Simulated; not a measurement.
System: Sn12HBr (slab).

The calculation's input:

```
crystal:
  lattice:
    - [6.513282556, 0.0, 0.0]
    - [-3.256641278, 6.0107644537, 0.0]
    - [0.0, 0.0, 24.3903561057]
  atoms:
    - { symbol: Sn, position: [0.14677444, 0.29354888, 0.3279984911] }
    - { symbol: Sn, position: [0.14677444, 0.79354888, 0.3279984911] }
    - { symbol: Sn, position: [0.64677444, 0.29354888, 0.3279984911] }
    - { symbol: Sn, position: [0.64677444, 0.79354888, 0.3279984911] }
    - { symbol: Sn, position: [0.3037744836, 0.6104193733, 0.4314191307] }
    - { symbol: Sn, position: [0.3095011522, 0.1142419811, 0.4316269852] }
    - { symbol: Sn, position: [0.8067522689, 0.6177816394, 0.4317716899] }
    - { symbol: Sn, position: [0.8102389005, 0.1173691756, 0.431577871] }
    - { symbol: Sn, position: [0.4689294432, 0.9301067096, 0.534351054] }
    - { symbol: Sn, position: [0.4677915527, 0.4378612788, 0.5351901701] }
    - { symbol: Sn, position: [0.9708783117, 0.9394973167, 0.5353942972] }
    - { symbol: Sn, position: [0.9653099146, 0.4350398154, 0.5360287723] }
    - { symbol: Br, position: [0.3252504475, 0.1374440683, 0.6776656468] }
    - { symbol: H, position: [0.3834734799, 0.0501453079, 0.6286338587] }
basis:
  ecutwfc: 420
kpoints:
  mp_grid: { grid: [3, 3, 1] }
hamiltonian:
  xc: pbe
  dispersion: d3bj
scf:
  occupations: { method: gaussian, width: 0.1 }
output:
  forces: true
  eigenvalues: true
  write_density: true
  volumetric_format: npy
efield:
  axis: 3
  dipole_correction: true
  ramp_width: 0.04
```

Run with:

```sh
dft run input.yaml --threads 4 --pin off --max-ram 12288MiB --backend cpu --events-out ev --progress --plain --runs-dir out
```

Theory: DFT PBE+D3(BJ), scalar-relativistic, plane waves, PAW.

Question: What can the converged valence pseudo-density tell about the bonding?

Answer: Br–H (1.46 Å): the density is about 1.3 e/Å³ at the midpoint.
Sn–H (2.59 Å): ρ at the midpoint is about 0.22 e/Å³.

Question: Does the calculation give a band gap?

Answer: It has no gap at the Fermi level at this level of theory.

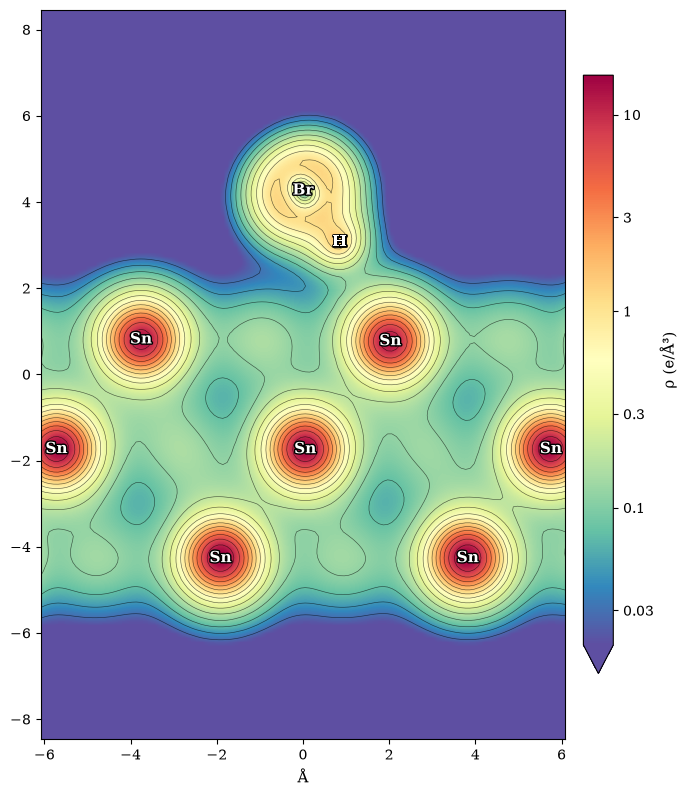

Computed valence pseudo-density on the (110) plane of the calculation cell, a cut from vacuum to vacuum. 

The density is the valence pseudo-density of a PAW calculation; it isn't the true density close to the nuclei.

Time and hardware: the PBE+D3(BJ) single point behind this (14 atoms in its input) needed 8.3 s of wall time on 4 threads of AMD EPYC 9R14 (Zen 4), with a peak memory of 2.1 GiB. The host was shared with other jobs. The program was a development build.
